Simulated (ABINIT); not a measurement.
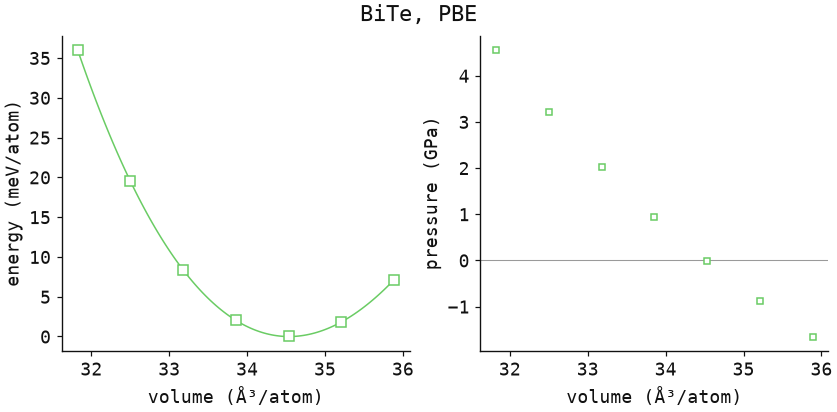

The figure shows the energy and pressure against volume for BiTe, space group Fm-3m (No. 225).

Cell as given: a = 4.575 Å, b = 4.575 Å, c = 4.575 Å, α = 60.00°, β = 60.00°, γ = 60.00°; 2 atoms.

Computed with ABINIT 10.8.3: plane-wave DFT, no spin polarisation; energies at scaled volumes of the given cell, shape and fractions fixed, counted from the fit's minimum, third-order Birch-Murnaghan fit. Level: PBE.

k mesh 7×7×7; occupations Fermi–Dirac; smearing width 0.05 eV; potentials SPMS NC PBE v1.0; wave cutoff 707.5 eV.

Tabulate the plotted points.

```
volume (Å³/atom)  energy (meV/atom)  pressure (GPa)
           31.82              36.00            4.56
           32.50              19.51            3.22
           33.18               8.38            2.03
           33.85               2.04            0.95
           34.53               0.00           -0.01
           35.21               1.83           -0.88
           35.89               7.13           -1.65
```

Keep in mind: pressures at fixed basis lie under the slope of the energies; spin-orbit coupling left out, heavy elements.

Timing: the PBE equation of state behind this (2 atoms in its input) took 3.3 min (wall time) on one thread of Arm Neoverse V2. The command was `abinit run.abi > log 2>&1`. The host was shared, so the time is rough.
